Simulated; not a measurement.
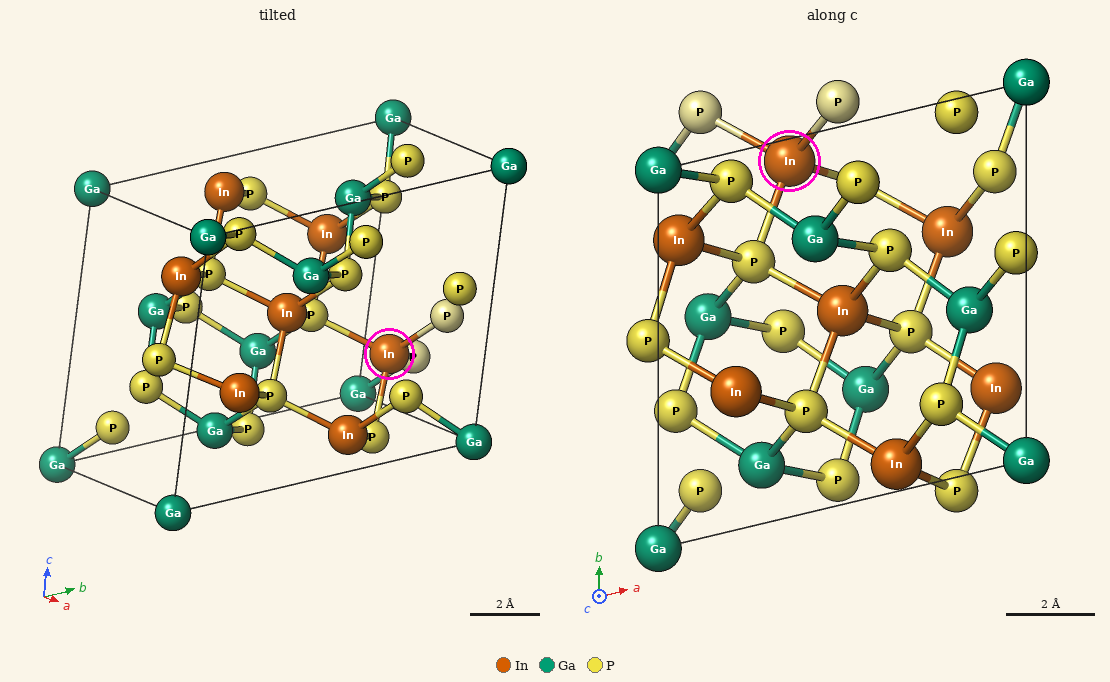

Shown here is a ball-and-stick view of the crystal, taken slightly off an axis and along the c axis. One simulation cell is framed, with atoms on its boundary repeated. The neighbours of the ringed atom that lie outside the box are added in fainter colours.

Edges and angles: a = 9.08 Å, b = 9.08 Å, c = 9.08 Å, α = 72.36°, β = 72.36°, γ = 72.36°.

The composition is In₇Ga₆P₁₄.

Q: How do the bonded atoms link up through the crystal?

A: The bonds build a three-dimensional framework.

Q: Give the element and the coordination of the marked atom.

A: It is an indium atom, bonded to four P in a distorted tetrahedral arrangement at about 2.6 Å.

The model was built from a structure listed in the Materials Project, repeated into a supercell with a point defect put in. The atoms were relaxed in a fixed cell with DFT PBE, scalar-relativistic, plane waves, PAW.

Run time: the PBE relaxation behind this (27 atoms in its input) took 7.3 min of wall time on 4 threads of Arm Neoverse V2, with a peak memory of 2.3 GiB. The host was shared, and the program was a development build.
